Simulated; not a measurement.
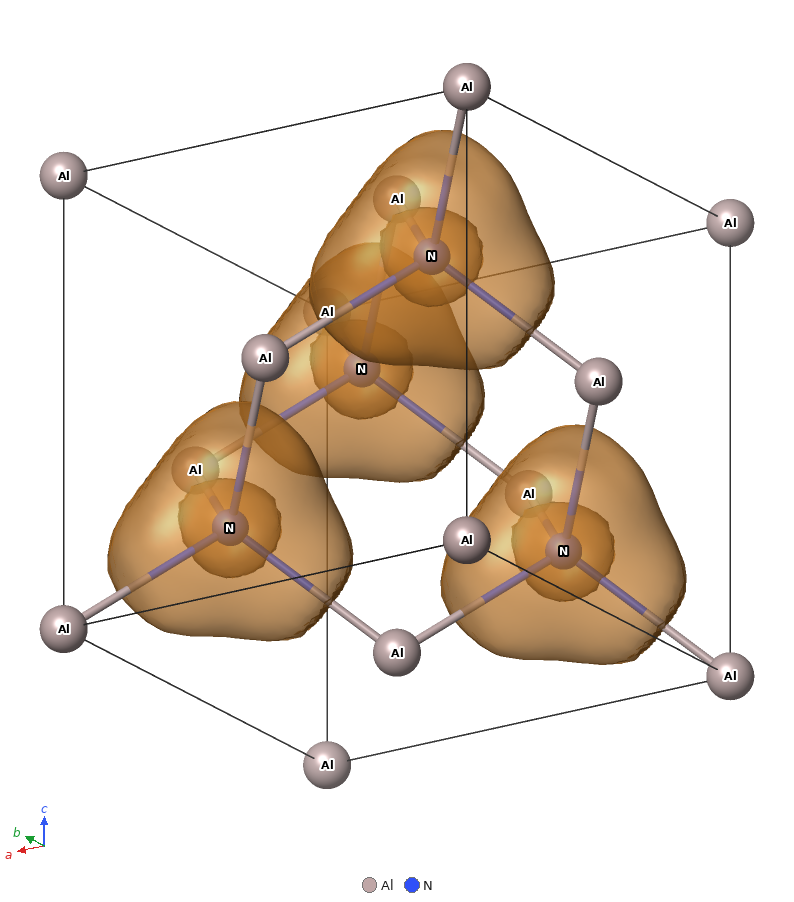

Figure. AlN. Isosurface of the electron localisation function at 0.7 (orange), seen at an oblique angle. Only the valence region is drawn (cores and ρ < 0.01 e/Å³ removed). Sticks mark near contacts.

Space group F-43m; a cell that goes back to a database of computed crystals (as listed there, or changed since), not necessarily the ambient phase.

Theory: DFT PBE, scalar-relativistic, plane waves, PAW.

In a PAW calculation such maps are meaningful between the atoms, not at the nuclei.

```
CELL_PARAMETERS angstrom
0.00000 0.00000 4.40317
0.00000 -4.40317 0.00000
4.40317 0.00000 0.00000
ATOMIC_POSITIONS crystal
Al 0.50000 0.00000 0.50000
Al 0.00000 0.50000 0.50000
Al 0.50000 0.50000 0.00000
Al 0.00000 0.00000 0.00000
N 0.75000 0.75000 0.25000
N 0.25000 0.25000 0.25000
N 0.75000 0.25000 0.75000
N 0.25000 0.75000 0.75000
```

Q: Describe the localisation domains.

A: At this value the surface marks out four regions on N in which the atom's valence shell and bonds are merged, counted in one cell of 8 atoms. Regions shared between cells count once. Profiles from the grid: Al–N (1.91 Å): the ELF peaks at about 0.90 in the valence shell of N, 0.8 Å from its nucleus, and is about 0.85 at the midpoint.

The PBE single point behind this (4 atoms in its input) took 2.6 s of wall time on one thread of Intel Xeon Platinum 8488C (Sapphire Rapids), with a peak memory of 0.38 GiB. Command: `dft run input.yaml --threads 1 --pin off --max-ram 2560MiB --backend cpu --events-out ev --progress --plain --runs-dir out`. The host was shared, and the program was a development build.
